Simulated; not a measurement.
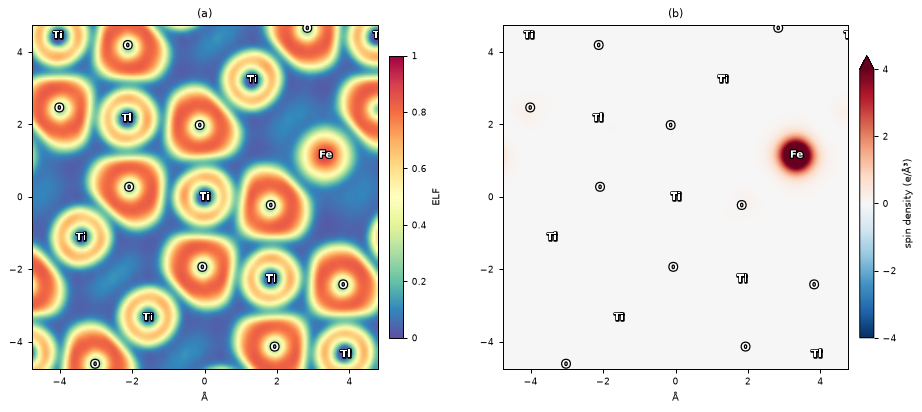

Figure 1: Ti15FeHO32 (cell with a defect). (a) ELF; (b) magnetisation density (up minus down) on the (011̄) plane of the calculation cell.

Spin-polarised.

Theory: DFT PBE, scalar-relativistic, plane waves, PAW.

What does the map show?

Answer. The plane passes through Fe, Ti and O nuclei.
Ti–O (1.85 Å): the ELF peaks at about 0.80 in the valence shell of O, 0.6 Å from its nucleus, and is about 0.25 at the midpoint; no localised pair shows between them.
Ti–Ti (2.90 Å): the ELF is about 0.10 at the midpoint; no shared electron pair shows on this line.
Ti–O (1.85 Å): the ELF peaks at about 0.80 in the valence shell of O, 0.6 Å from its nucleus, and is about 0.25 at the midpoint; no shared electron pair shows on this line.
Ti–O (1.92 Å): the ELF peaks at about 0.80 in the valence shell of O, 0.6 Å from its nucleus, and is about 0.25 at the midpoint: no localised pair shows between them.
Ti–O (1.93 Å): the ELF peaks at about 0.85 in the valence shell of O, 0.6 Å from its nucleus, and is about 0.20 at the midpoint: no localised pair shows between them.
The features right at Fe and Ti lie inside the PAW spheres, where the map follows smoothed inner orbitals and isn't to be read closely.
The spin density sits on Fe: +3.7 μB in one cell of 49 atoms, with smaller moments on O (up to +0.14 μB): a single local moment. The cell of the calculation (49 atoms) carries 5.0 μB of net spin moment.

Timing: the PBE relaxation behind this (49 atoms in its input) took 8.2 min of wall time on 8 threads of Intel Xeon Platinum 8488C (Sapphire Rapids), with a peak memory of 4.7 GiB. Launch command: `dft run input.yaml --threads 8 --pin off --max-ram 22528MiB --backend cpu --events-out ev --progress --plain --runs-dir out`. The host was shared with other jobs. The program was a development build.
